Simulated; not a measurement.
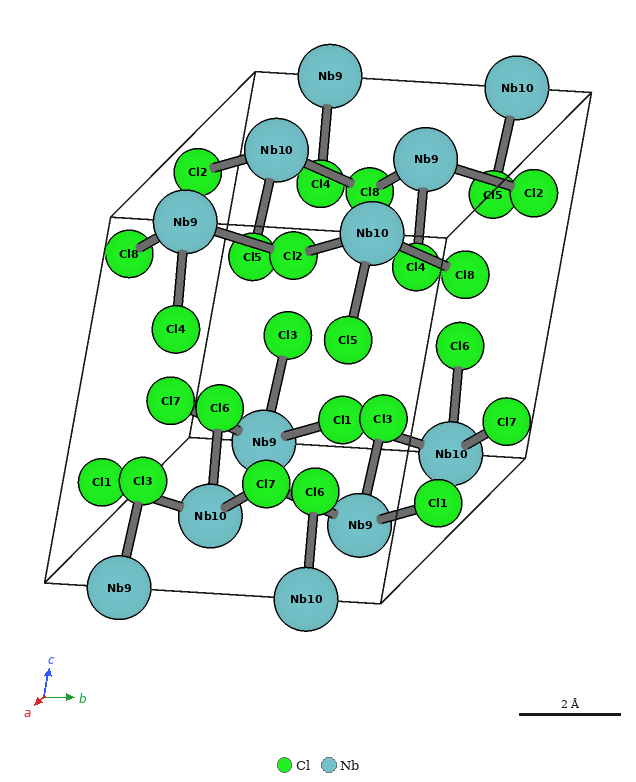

Fig. 1: The structure as given in the input (ball-and-stick view of the cell 2 times as large as that of the calculation, set on its symmetry axes, seen slightly off an axis; atoms are numbered from 1 in the order of the input). Near neighbours in the crystal (not all of them lie inside the picture): Cl has 2 Nb at 2.43 to 2.44 Å; Cl has 1 Nb at 2.31 Å; Nb has 6 Cl at 2.31 to 2.44 Å.

## What a change does: single-point calculation on NbCl₄

System: NbCl₄ (10 atoms in the cell).
Method of run 1: DFT, r2SCAN, plane waves, PAW, Ueff = 4 eV on Nb d, no spin polarisation.

The structure derives from an entry of the Crystallography Open Database. Text and figures count atoms from 1; the logs count them from 0 in places.

Input file, run 1:
```yaml
crystal:
  lattice:
    - [0.0, 6.879013, 0.0]
    - [3.953905, -3.439507, 4.459835]
    - [4.25292, 3.439507, -4.459835]
  atoms:
    - { symbol: Cl, position: [0.66734, 0.19182, 0.85714] }
    - { symbol: Cl, position: [0.33266, 0.80818, 0.14286] }
    - { symbol: Cl, position: [0.26673, 0.7441, 0.69806] }
    - { symbol: Cl, position: [0.22069, 0.2559, 0.30194] }
    - { symbol: Cl, position: [0.73327, 0.2559, 0.30194] }
    - { symbol: Cl, position: [0.77931, 0.7441, 0.69806] }
    - { symbol: Cl, position: [0.2132, 0.24133, 0.81493] }
    - { symbol: Cl, position: [0.7868, 0.75867, 0.18507] }
    - { symbol: Nb, position: [0.22198, 0.0, 0.0] }
    - { symbol: Nb, position: [0.77802, 0.0, 0.0] }
  symmetry: { detect: false }
kpoints:
  mp_grid: { grid: [4, 4, 4], shift: [0, 0, 0] }
magnetization:
  spin_polarized: false
scf:
  occupations: { method: methfessel_paxton, width: 0.0188 }
hamiltonian:
  pseudopotentials: { kind: paw }
  xc: r2scan
  hubbard: { sites: [{ species: Nb, l: d, u_eff: 4.0 }], double_counting: fll }
basis:
  ecutwfc: 500
output:
  forces: true
  stress: true
  eigenvalues: true
  write_density: true
  write_potential: true
  elf: true
  volumetric_format: npy
```

Command:
```bash
dft run input.yaml --threads 1 --pin off --max-ram 2560MiB --backend cpu --events-out ev --progress --plain --runs-dir out
```

Hardware: 1 thread of Intel Xeon (Granite Rapids), 64 GiB of memory available, shared host.

Output, shortened to warnings, some set-up lines, iterations and results (run 1):
```
Basis set: ecut = 500 eV, 6423 PW (Γ), exchange–correlation on 216×216×216 points (64 copies of the dense FFT grid, shifted against one another)
Symmetry: 1 space group operations
k-points: 36 of 64 (time reversal used)
Initial density: superposition of atomic densities (chi_scale 0.1, normalization cell, long waves of neutral atoms under a Hubbard term (reshape's long-wave potential 0.13 eV rms, cloud 2.66 Å wide))
[...]
SCF iter   1: F=—  HF=-17803.347986 eV  |F-HF|=—  |Δ(HF+E_count)|=         —  Δρ=4.50e-2  dr2=1.33e1  dr2_τ=4.22e-1  ethr=3.10e-3  ⟨swp⟩=8.5  Hψ=7653  notcnv=0
SCF iter   2: F=—  HF=-17801.753841 eV  |F-HF|=—  |Δ(HF+E_count)|=    1.59e0  S|Δr|=    0.00e0  Δρ=2.26e-2  dr2=1.35e0  dr2_τ=2.54e-1  ethr=3.10e-3  ⟨swp⟩=3.0  Hψ=3642  …
SCF iter   3: F=—  HF=-17801.947291 eV  |F-HF|=—  |Δ(HF+E_count)|=   1.93e-1  S|Δr|=    0.00e0  Δρ=1.21e-2  dr2=3.17e-1  dr2_τ=2.67e-2  ethr=1.65e-3  ⟨swp⟩=2.9  Hψ=3798  …
SCF iter   4: F=—  HF=-17802.065203 eV  |F-HF|=—  |Δ(HF+E_count)|=   1.18e-1  S|Δr|=    0.00e0  Δρ=5.23e-3  dr2=7.96e-2  dr2_τ=1.34e-3  ethr=3.87e-4  ⟨swp⟩=2.1  Hψ=2254  …
SCF iter   5: F=—  HF=-17802.081269 eV  |F-HF|=—  |Δ(HF+E_count)|=   1.61e-2  S|Δr|=    0.00e0  Δρ=1.13e-3  dr2=4.41e-3  dr2_τ=1.51e-4  ethr=9.70e-5  ⟨swp⟩=2.5  Hψ=3844  …
SCF iter   6: F=—  HF=-17802.082438 eV  |F-HF|=—  |Δ(HF+E_count)|=   1.17e-3  S|Δr|=    0.00e0  Δρ=1.80e-4  dr2=1.48e-4  dr2_τ=1.03e-5  ethr=5.37e-6  ⟨swp⟩=2.0  Hψ=2917  …
SCF iter   7: F=—  HF=-17802.082471 eV  |F-HF|=—  |Δ(HF+E_count)|=   3.27e-5  S|Δr|=    0.00e0  Δρ=3.75e-5  dr2=7.29e-6  dr2_τ=7.04e-7  ethr=1.80e-7  ⟨swp⟩=2.0  Hψ=3272  …
SCF iter   8: F=—  HF=-17802.082336 eV  |F-HF|=—  |Δ(HF+E_count)|=   1.35e-4  S|Δr|=    0.00e0  Δρ=1.33e-5  dr2=1.13e-6  dr2_τ=8.25e-8  ethr=8.89e-9  ⟨swp⟩=2.0  Hψ=2637  …
SCF iter   9: F=—  HF=-17802.082336 eV  |F-HF|=—  |Δ(HF+E_count)|=   2.81e-7  S|Δr|=    0.00e0  Δρ=1.14e-5  dr2=8.37e-7  dr2_τ=7.79e-8  ethr=1.38e-9  ⟨swp⟩=2.0  Hψ=2670  …
SCF iter  10: F=-17802.082336 eV  HF=-17802.082336 eV  |F-HF|=8.60e-9  |Δ(HF+E_count)|=   6.56e-8  S|Δr|=    0.00e0  Δρ=3.74e-6  dr2=6.82e-8  dr2_τ=7.11e-9  ethr=1.22e-10  …
SCF 1 converged in 10 iterations: F = -17802.082336 eV  dr2 = 6.82e-8
SCF converged after 10 iterations
Stability not checked: this state was not tested for a lower state beside it, because cold or Methfessel-Paxton smearing, or corrected tetrahedra, fill the levels in a way that the test cannot read (fill_not_monotonic; see scf.lower_state_search)
Free energy (F): -17802.082336 eV
Harris-Foulkes:  -17802.082336 eV  (|F-HF|=8.60e-9)
Internal energy: -17802.082336 eV  (E = F + TS)
E sigma→0 (E₀):  -17802.082336 eV
Fermi energy:    4.544316 eV
Step filling:    the computed levels leave a gap of 2.1456 eV = 114.1 smearing widths at the electron count; against every level under it full and every level over it empty, smearing changes F+E_penalty+E_count by +0.00e0 meV and its σ→0 estimate by +0.00e0 meV
--- Per-component energies (eV) ---
  E_band       = -720.707056
  E_kinetic    = 2071.198520
  E_local      = -5539.558506  (includes V_loc(G=0)·N_el)
  E_nonlocal   = 459.494472
  E_hartree    = 1960.975246
  E_xc         = -1171.496692
  E_vxc        = -1547.993091  (∫ρ·V_xc dr)
  E_hubbard    = 8.364533  (on-site DFT+U / exact-exchange correction)
  E_vhub       = 2.577352  (the Hubbard potential's part of the band-sum identity)
  E_paw        = -11509.179395  (= ΣΔE_a)
  E_vpaw       = -173.523018  (= ΣTr[D̂ρ^β])
  E_aug_tail   = 0.000307  (compensation charges beyond the density's cutoff)
  E_vtau       = 85.137686  (kinetic-family band-sum trace: ∫τ·v_τ [+ j·A + Jᵃ·Aᵃ] dr)
  E_ewald      = -4080.404704
  E_core_change = -1.476116  (= ΣΔE_core)
  E_smearing   = -0.000000  (= −TS)
  E_closure    = 0.000000  (closes the sum)
  Σ components = -17802.082336   (vs F -17802.082336, Δ=0.00e0)
--- Forces (eV/Å), atoms counted from 1 ---
  atom   1  Cl     0.11177999    -0.00000901     1.74297094
  atom   2  Cl    -0.11178001    -0.00001258    -1.74297092
  atom   3  Cl    -0.39691257    -0.08155841     0.05657202
  atom   4  Cl     0.39691252    -0.08155847    -0.05657212
  atom   5  Cl     0.39697049     0.08155032    -0.05657804
  atom   6  Cl    -0.39697057     0.08155036     0.05657813
  atom   7  Cl     0.02430636    -0.00001918     0.15201586
  atom   8  Cl    -0.02430636    -0.00002222    -0.15201599
  atom   9  Nb     0.00000009    -1.15852765     0.00000053
  atom  10  Nb     0.00000002     1.15858524    -0.00000056
  max |Σ_I F_I| component: 2.16e-5 eV/Å
--- Stress (GPa, compression-positive) ---
        2.828180       0.000000       0.053409
        0.000000       3.214661       0.000008
        0.053408       0.000008       4.022781
  P = ⅓ Tr σ = 3.3552 GPa (33.552 kbar)
Occupation matrices written to [file]
```

Run 2 used a changed input.

The two runs side by side:

| quantity | run 1 | run 2 |
| --- | --- | --- |
| outcome | converged | converged |
| free energy per atom (eV) | −1780.2082 | −1781.0660 |
| gap on the mesh (eV) | 2.15 | 1.09 |
| pressure (GPa) | 3.36 | 2.24 |
| largest force (eV/Å) | 1.747 | 1.658 |
| SCF iterations | 10 | 7 |
| irreducible k-points | 36 | 24 |
| plane waves at Γ | 6423 | 6423 |
| wall time (shared host) | 55 s | 22 s |

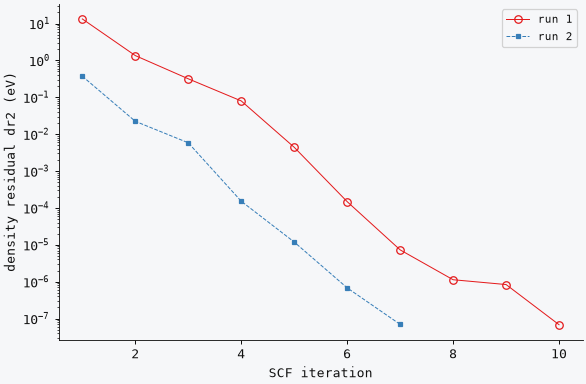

Fig. 2: Convergence of the two runs: density residual dr2 against the SCF iteration. Run 1 takes 10 iterations in all, and run 2 takes 7.

What was changed in the input?

The change (lines with − go, lines with + come):
```diff
-  symmetry: { detect: false }
+  symmetry: { tolerance: 0.0003 }
-  hubbard: { sites: [{ species: Nb, l: d, u_eff: 4.0 }], double_counting: fll }
```

The total energies belong to different models, so their difference says nothing on which is more stable or more accurate. The gap on the mesh goes from 2.15 to 1.09 eV. The pressure goes from 3.36 to 2.24 GPa. The largest force goes from 1.747 to 1.658 eV/Å. The SCF takes 7 iterations against 10. The irreducible k-points go from 36 to 24. On the same kind of shared host run 2 took about 0.39 times as long. The two runs start from different initial densities, which also moves the count.

Output, shortened to warnings, some set-up lines, iterations and results (run 2):
```
Basis set: ecut = 500 eV, 6423 PW (Γ), exchange–correlation on 216×216×216 points (64 copies of the dense FFT grid, shifted against one another)
Symmetry: 4 space group operations
k-points: 24 of 64
Initial density: superposition of atomic densities (neutral atoms: chi_scale 0, normalization atom), corrected by the library's trained network
[...]
SCF iter   1: F=—  HF=-17810.667914 eV  |F-HF|=—  |Δ(HF+E_count)|=         —  Δρ=8.53e-3  dr2=3.72e-1  dr2_τ=1.39e-1  ethr=1.77e-3  ⟨swp⟩=8.4  Hψ=5033  notcnv=0
SCF iter   2: F=—  HF=-17810.658369 eV  |F-HF|=—  |Δ(HF+E_count)|=   9.54e-3  S|Δr|=    0.00e0  Δρ=3.75e-3  dr2=2.23e-2  dr2_τ=1.42e-2  ethr=4.54e-4  ⟨swp⟩=3.9  Hψ=2695  …
SCF iter   3: F=—  HF=-17810.658544 eV  |F-HF|=—  |Δ(HF+E_count)|=   1.74e-4  S|Δr|=    0.00e0  Δρ=1.93e-3  dr2=5.83e-3  dr2_τ=3.27e-4  ethr=2.72e-5  ⟨swp⟩=2.5  Hψ=2024  …
SCF iter   4: F=—  HF=-17810.659590 eV  |F-HF|=—  |Δ(HF+E_count)|=   1.05e-3  S|Δr|=    0.00e0  Δρ=2.72e-4  dr2=1.52e-4  dr2_τ=1.18e-5  ethr=7.12e-6  ⟨swp⟩=2.0  Hψ=2031  …
SCF iter   5: F=—  HF=-17810.659709 eV  |F-HF|=—  |Δ(HF+E_count)|=   1.20e-4  S|Δr|=    0.00e0  Δρ=6.07e-5  dr2=1.19e-5  dr2_τ=1.58e-6  ethr=1.85e-7  ⟨swp⟩=2.2  Hψ=2127  …
SCF iter   6: F=—  HF=-17810.659563 eV  |F-HF|=—  |Δ(HF+E_count)|=   1.47e-4  S|Δr|=    0.00e0  Δρ=1.29e-5  dr2=6.80e-7  dr2_τ=5.65e-8  ethr=1.45e-8  ⟨swp⟩=2.0  Hψ=1773  …
SCF iter   7: F=-17810.659563 eV  HF=-17810.659563 eV  |F-HF|=1.59e-8  |Δ(HF+E_count)|=   4.84e-7  S|Δr|=    0.00e0  Δρ=4.37e-6  dr2=6.96e-8  dr2_τ=5.28e-9  ethr=1.22e-10  …
SCF 1 converged in 7 iterations: F = -17810.659563 eV  dr2 = 6.96e-8
SCF converged after 7 iterations
Stability not checked: this state was not tested for a lower state beside it, because cold or Methfessel-Paxton smearing, or corrected tetrahedra, fill the levels in a way that the test cannot read (fill_not_monotonic; see scf.lower_state_search)
Free energy (F): -17810.659563 eV
Harris-Foulkes:  -17810.659563 eV  (|F-HF|=1.59e-8)
Internal energy: -17810.659563 eV  (E = F + TS)
E sigma→0 (E₀):  -17810.659563 eV
Fermi energy:    4.648451 eV
Step filling:    the computed levels leave a gap of 1.0893 eV = 57.9 smearing widths at the electron count; against every level under it full and every level over it empty, smearing changes F+E_penalty+E_count by +0.00e0 meV and its σ→0 estimate by +0.00e0 meV
--- Per-component energies (eV) ---
  E_band       = -714.570198
  E_kinetic    = 2070.233727
  E_local      = -5549.554545  (includes V_loc(G=0)·N_el)
  E_nonlocal   = 460.678817
  E_hartree    = 1969.906089
  E_xc         = -1170.405700
  E_vxc        = -1546.736689  (∫ρ·V_xc dr)
  E_paw        = -11509.637438  (= ΣΔE_a)
  E_vpaw       = -174.248696  (= ΣTr[D̂ρ^β])
  E_aug_tail   = 0.000307  (compensation charges beyond the density's cutoff)
  E_vtau       = 85.245097  (kinetic-family band-sum trace: ∫τ·v_τ [+ j·A + Jᵃ·Aᵃ] dr)
  E_ewald      = -4080.404704
  E_core_change = -1.476116  (= ΣΔE_core)
  E_smearing   = -0.000000  (= −TS)
  E_closure    = -0.000000  (closes the sum)
  Σ components = -17810.659563   (vs F -17810.659563, Δ=0.00e0)
--- Forces (eV/Å), atoms counted from 1 ---
  atom   1  Cl     0.10427883    -0.00000009     1.65497599
  atom   2  Cl    -0.10427883     0.00000009    -1.65497599
  atom   3  Cl    -0.11150100    -0.09193692     0.03597771
  atom   4  Cl     0.11150100    -0.09193691    -0.03597772
  atom   5  Cl     0.11150100     0.09193692    -0.03597771
  atom   6  Cl    -0.11150100     0.09193691     0.03597772
  atom   7  Cl     0.00663729     0.00000000    -0.07676647
  atom   8  Cl    -0.00663729    -0.00000000     0.07676647
  atom   9  Nb     0.00000000    -1.04430779    -0.00000006
  atom  10  Nb     0.00000000     1.04430779     0.00000006
  max |Σ_I F_I| component: 2.22e-16 eV/Å
--- Stress (GPa, compression-positive) ---
        1.152164      -0.000000       0.120311
       -0.000000       2.276056      -0.000000
        0.120310      -0.000000       3.297871
  P = ⅓ Tr σ = 2.2420 GPa (22.420 kbar)
```
